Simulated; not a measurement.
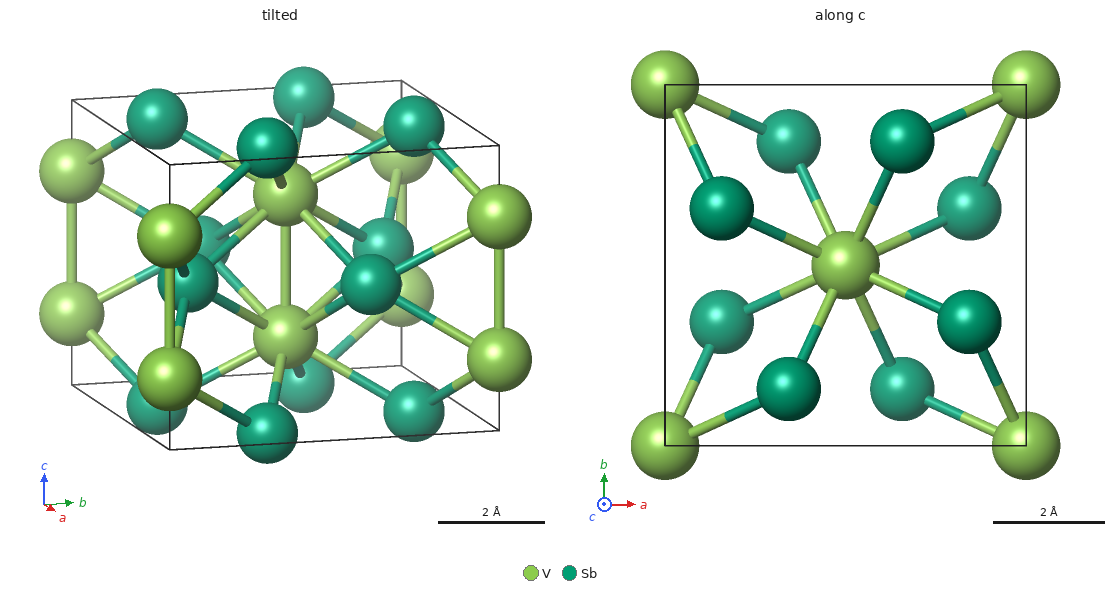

Ball-and-stick drawing of the structure, looking slightly off an axis and along the c axis. Thin lines show the conventional unit cell, with boundary atoms drawn in all their periodic places. Cell: a = 6.52 Å, b = 6.52 Å, c = 5.51 Å, α = 90.00°, β = 90.00°, γ = 90.00°.

The cell started as a measured structure from the Crystallography Open Database. Earlier steps of the study, as a rule a relaxation of our own, may have changed the cell and positions, so they can lie some per cent off the listed ones. It went into a calculation with the program.

### What can be read from this drawing?

It has the composition VSb2. Space group: I4/mcm (No. 140). Lattice: body-centred tetragonal. Content of the cell: 4 V, 8 Sb (Z = 4). Numbers of contacts at bonding distance: V 10 and Sb 5.

Results below were computed with DFT PBEsol, scalar-relativistic, plane waves, PAW; the settings were a kinetic-energy cutoff of 420 eV, k-points about 0.19 Å⁻¹ apart, Gaussian smearing of 0.1 eV, no spin polarisation.

### Predict the gap.

No gap: in this calculation bands cross the Fermi level.

### Predict the Bader charges.

V +0.65 e; Sb -0.32 e.

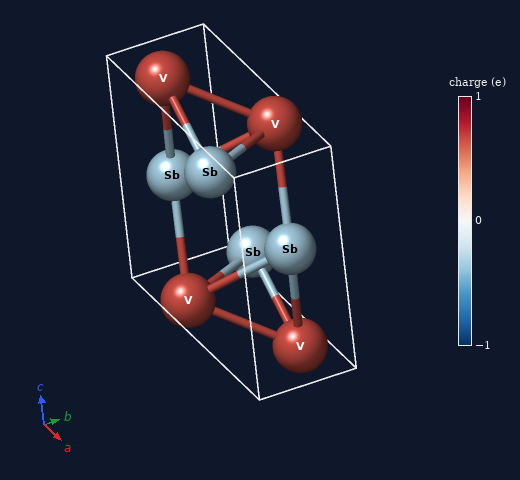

The atoms coloured by those charges. The run's cell of 6 atoms is drawn, so axes and origin can differ from the first picture.

### Is the structure in equilibrium?

Yes. All forces vanish to within 0.01 eV/Å. The pressure is 0.0 GPa, close to zero.

Time and hardware: a run of the PBEsol single point behind this (6 atoms in its input) took 2.3 min of wall time on one thread of Arm Neoverse V1, with a peak memory of 0.83 GiB. Launch command: `dft run input.yaml --threads 1 --pin off --max-ram 2560MiB --backend cpu --events-out ev --progress --plain --runs-dir out`. The host was shared with other jobs. The program was a development build.
